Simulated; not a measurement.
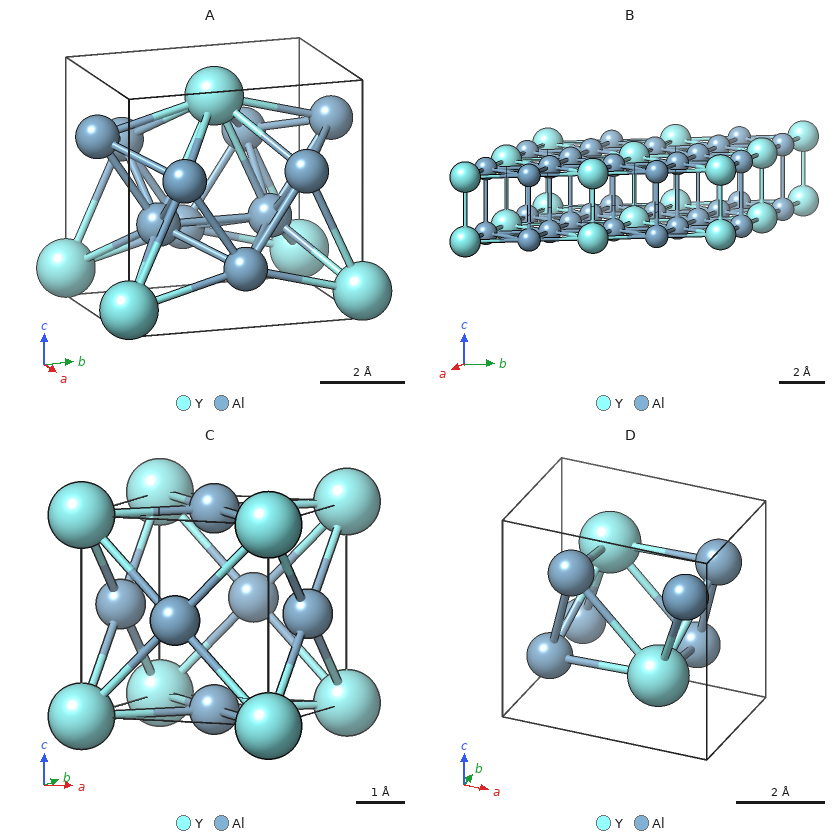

Four structures of YAl₃, each relaxed to rest (conventional cells in solid outline, small ones repeated, each panel with its own scale). Method: DFT PBE, scalar-relativistic, plane waves, PAW, without spin polarisation.

### Give the type and space group of each panel.

A: 8 atoms a cell on a primitive orthorhombic lattice, Pmmn; B: 4 atoms a cell on a primitive hexagonal lattice, P6/mmm; C: Cu₃Au (L1₂) type, Pm-3m; D: 8 atoms a cell on a primitive hexagonal lattice, P6_3/mmc.

### Rank them by energy, lowest first.

D, then C (+19 meV/atom), A (+44 meV/atom) and B (+623 meV/atom), energies at zero smearing.

### Collect the results in a table.

| panel | structure | E − E(lowest) (meV/atom) | volume (Å³/atom) | gap (eV) |
| --- | --- | --- | --- | --- |
| D | P6_3/mmc | 0 | 19.7 | metal |
| C | Pm-3m | 19 | 19.3 | metal |
| A | Pmmn | 44 | 19.8 | metal |
| B | P6/mmm | 623 | 22.2 | metal |

Some of these may be structure types tried for this composition rather than known phases, and the most stable form need not be among them. Gaps are taken on the k-mesh or band path of each run.

Run times: 4 timed runs behind this (PBE cell relaxation; inputs of 4 to 8 atoms) took 9.9 to 59 s of wall time each, on 1 to 2 threads of various Arm Neoverse and Intel Xeon processors. The hosts were shared with other jobs. The program was a development build.
